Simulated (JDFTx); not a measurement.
# Run report: Ta, geometry relaxation

- system: Ta (Fmmm, 1 atom in the cell)
- method: Kohn-Sham DFT of a periodic cell, LDA, PseudoDojo-SR-LDA-0.4.1-standard, no spin polarisation (JDFTx 1.7.0 (patched build))

The structure derives from an entry of the Crystallography Open Database. It belongs to a series of runs on one base structure; here: relaxed cell strained by 0.01 in Voigt component 4.

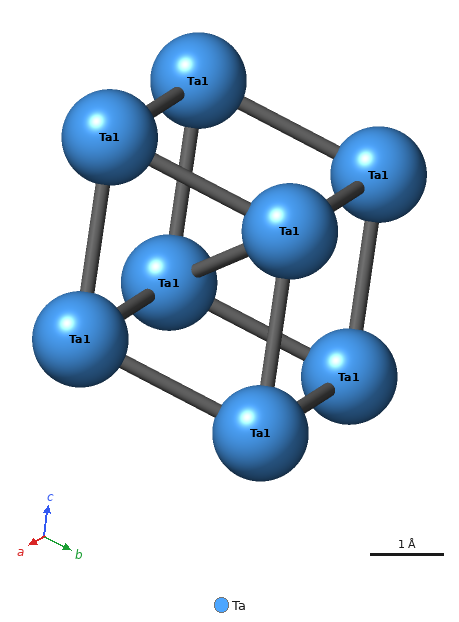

**Figure 1.** The input geometry (ball-and-stick view of the cell of the calculation, seen slightly off an axis; atoms are numbered from 1 in the order of the input). Near neighbours in the crystal (not all of them lie inside the picture): Ta has 8 Ta at 2.80 to 2.82 Å.

Results in brief

- outcome: converged
- space group (tolerance 0.01 Å): Fmmm (69)
- electrons treated: 13
- free energy: −1612.9481 eV
- Fermi energy: 19.199 eV
- gap on the k-point mesh: none (metallic)
- pressure: 0.00 GPa
- final volume: 17.09 Å³
- largest force (length of the vector): under 0.001 eV/Å
- hardware: 1 thread of Arm Neoverse V1, 24 GiB of memory available, shared host
- wall time: 85 s
- peak memory: 0.16 GiB

Remarks

Spin–orbit coupling is left out, which matters for Ta.

Input
```
lattice \
   -3.0666100062     3.0666100062     3.0666100062 \
    3.0819430561    -3.0512769562     3.0512769562 \
    3.0819430561     3.0512769562    -3.0512769562
coords-type Lattice
ion Ta     0.0000000000     0.0000000000     0.0000000000 1

ion-species pseudo/Ta.upf
elec-cutoff 29
elec-ex-corr lda-PW
kpoint-folding 11 11 11
elec-smearing Fermi 0.0018374661
elec-n-bands 12
electronic-SCF nIterations 100 energyDiffThreshold 1e-10
electronic-minimize nIterations 30 energyDiffThreshold 1e-7
forces-output-coords Cartesian
ionic-minimize nIterations 20 energyDiffThreshold 1e-8 knormThreshold 2e-5

dump-name run.$VAR
dump End Ecomponents EigStats BandEigs Kpoints Forces Stress ElecDensity Dtot KEdensity
```

Run as:
```bash
jdftx -c 1 -i Ta.in -o Ta.out
```

Output
```
*************** JDFTx 1.7.0 (patched build) ***************

Input parsed successfully to the following command list (including defaults):
[... the input with its defaults ...]

---------- Setting up symmetries ----------

Found 8 point-group symmetries of the bravais lattice
Found 8 space-group symmetries with basis
Applied RMS atom displacement 0 bohrs to make symmetries exact.

---------- Initializing the Grid ----------
R =
[     -3.06661      3.06661      3.06661  ]
[      3.08194     -3.05128      3.05128  ]
[      3.08194      3.05128     -3.05128  ]
unit cell volume = 115.352
G =
[ 5.6971e-18    1.01935    1.01935  ]
[    1.02445 -0.00512238    1.02448  ]
[    1.02445    1.02448 -0.00512238  ]
Minimum fftbox size, Smin = [  28  28  28  ]
Chosen fftbox size, S = [  28  28  28  ]

---------- Exchange Correlation functional ----------
Initalized Slater LDA exchange.
Initalized Perdew-Wang LDA correlation.

---------- Setting up pseudopotentials ----------
Width of ionic core gaussian charges (only for fluid interactions / plotting) set to 0

Reading pseudopotential file 'pseudo/Ta.upf':
  'Ta' pseudopotential, 'SLA  PW   NOGX NOGC' functional
  Generated using ONCVPSP code by D. R. Hamann
  13 valence electrons, 4 orbitals, 8 projectors, 1001 radial grid points, with lMax = 3
    5S    l: 0   occupation:  2.0   eigenvalue: -2.689826
    5P    l: 1   occupation:  6.0   eigenvalue: -1.453891
    5D    l: 2   occupation:  3.0   eigenvalue: -0.139008
    6S    l: 0   occupation:  2.0   eigenvalue: -0.206266
  Core radius for overlap checks: 2.22 bohrs.

Initialized 1 species with 1 total atoms.

Folded 1 k-points by 11x11x11 to 1331 k-points.

---------- Setting up k-points, bands, fillings ----------
Reduced to 216 k-points under symmetry.
Computing the number of bands and number of electrons
Calculating initial fillings.
nElectrons:  13.000000   nBands: 12   nStates: 216

----- Setting up reduced wavefunction bases (one per k-point) -----
average nbasis = 860.453 , ideal nbasis = 860.430

---------- Setting up ewald sum ----------
Optimum gaussian width for ewald sums = 1.915238 bohr.
Real space sum over 2197 unit cells with max indices [  6  6  6  ]
Reciprocal space sum over 2197 terms with max indices [  6  6  6  ]

---------- Allocating electronic variables ----------
Initializing wave functions:  linear combination of atomic orbitals
Note: number of bands (12) exceeds available atomic orbitals (10)
Ta pseudo-atom occupations:   s ( 2 2 )  p ( 6 )  d ( 3 )
	FillingsUpdate:  mu: +0.716371119  nElectrons: 13.000000
LCAOMinimize: Iter:   0  F: -59.2559512721716928  |grad|_K:  1.342e-04  alpha:  1.000e+00
	FillingsUpdate:  mu: +0.717734376  nElectrons: 13.000000
LCAOMinimize: Iter:   1  F: -59.2561743943924313  |grad|_K:  3.364e-06  alpha:  7.933e-01  linmin:  1.041e-02  cgtest: -1.149e-01
	FillingsUpdate:  mu: +0.717734745  nElectrons: 13.000000
LCAOMinimize: Iter:   2  F: -59.2561745423249846  |grad|_K:  6.230e-07  alpha:  8.583e-01  linmin: -9.969e-04  cgtest:  9.223e-02
	FillingsUpdate:  mu: +0.717729446  nElectrons: 13.000000
LCAOMinimize: Iter:   3  F: -59.2561745470920940  |grad|_K:  2.421e-08  alpha:  7.893e-01  linmin: -1.302e-03  cgtest: -1.267e-02
LCAOMinimize: Converged (|Delta F|<1.000000e-06 for 2 iters).

-------- Electronic minimization -----------
Will mix electronic density at each iteration.
	FillingsUpdate:  mu: +0.717729446  nElectrons: 13.000000
	FillingsUpdate:  mu: +0.709984692  nElectrons: 13.000000
SCF: Cycle:  0   F: -59.274101653396535   dF: -1.793e-02   |Residual|: 2.778e-02   |deigs|: 8.879e-02
	FillingsUpdate:  mu: +0.707321944  nElectrons: 13.000000
SCF: Cycle:  1   F: -59.274652090936883   dF: -5.504e-04   |Residual|: 1.196e-02   |deigs|: 6.355e-03
	FillingsUpdate:  mu: +0.705511909  nElectrons: 13.000000
SCF: Cycle:  2   F: -59.274748000649822   dF: -9.591e-05   |Residual|: 2.152e-03   |deigs|: 4.001e-03
	FillingsUpdate:  mu: +0.705624257  nElectrons: 13.000000
SCF: Cycle:  3   F: -59.274748455439301   dF: -4.548e-07   |Residual|: 4.901e-04   |deigs|: 4.424e-04
	FillingsUpdate:  mu: +0.705557174  nElectrons: 13.000000
SCF: Cycle:  4   F: -59.274748683126617   dF: -2.277e-07   |Residual|: 8.917e-05   |deigs|: 1.786e-04
	FillingsUpdate:  mu: +0.705545160  nElectrons: 13.000000
SCF: Cycle:  5   F: -59.274748693017088   dF: -9.890e-09   |Residual|: 5.724e-05   |deigs|: 6.871e-05
	FillingsUpdate:  mu: +0.705549947  nElectrons: 13.000000
SCF: Cycle:  6   F: -59.274748695489087   dF: -2.472e-09   |Residual|: 5.708e-06   |deigs|: 6.687e-05
	FillingsUpdate:  mu: +0.705550482  nElectrons: 13.000000
SCF: Cycle:  7   F: -59.274748695683975   dF: -1.949e-10   |Residual|: 2.733e-06   |deigs|: 6.819e-05
	FillingsUpdate:  mu: +0.705550345  nElectrons: 13.000000
SCF: Cycle:  8   F: -59.274748695728917   dF: -4.494e-11   |Residual|: 1.345e-06   |deigs|: 5.380e-05
	FillingsUpdate:  mu: +0.705550218  nElectrons: 13.000000
SCF: Cycle:  9   F: -59.274748695740755   dF: -1.184e-11   |Residual|: 3.092e-07   |deigs|: 4.651e-05
SCF: Converged (|Delta E|<1.000000e-10 for 2 iters).

Setting wave functions to eigenvectors of Hamiltonian

# Stress tensor in Cartesian coordinates [Eh/a0^3]:
[ -1.71742e-06            0            0  ]
[            0  6.46938e-07  3.87687e-05  ]
[            0  3.87687e-05  6.46938e-07  ]

# Ionic positions in lattice coordinates:
ion Ta   0.000000000000000   0.000000000000000   0.000000000000000 1

# Forces in Cartesian coordinates:
force Ta  -0.000000000000000   0.000000000000000  -0.000000000000000 1

# Energy components:
   Eewald =      -50.1391849237734846
       EH =        7.0417644336602567
     Eloc =      -29.0726484442326267
      Enl =        4.4785329916273167
      Exc =      -14.7289910408217715
 Exc_core =        5.8896202467839238
       KE =       17.2564163078439350
-------------------------------------
     Etot =      -59.2744904289124577
       TS =        0.0002582668282945
-------------------------------------
        F =      -59.2747486957407546

IonicMinimize: Iter:   0  F: -59.274748695740755  |grad|_K:  0.000e+00
IonicMinimize: Converged (|grad|_K<2.000000e-05).

#--- Lowdin population analysis ---
# oxidation-state Ta +0.063

Dumping 'run.eigStats' ...
	eMin: -1.756429 at state 0 ( [ +0.000000 +0.000000 +0.000000 ] spin 0 )
	HOMO: +0.704725 at state 130 ( [ +0.181818 +0.454545 -0.090909 ] spin 0 )
	mu  : +0.705550
	LUMO: +0.705568 at state 81 ( [ +0.090909 -0.454545 -0.454545 ] spin 0 )
	eMax: +1.423833 at state 119 ( [ +0.181818 +0.272727 -0.272727 ] spin 0 )
	HOMO-LUMO gap: +0.000843
	Optical gap  : +0.013837 at state 23 ( [ +0.000000 +0.181818 -0.181818 ] spin 0 )
Done!
```
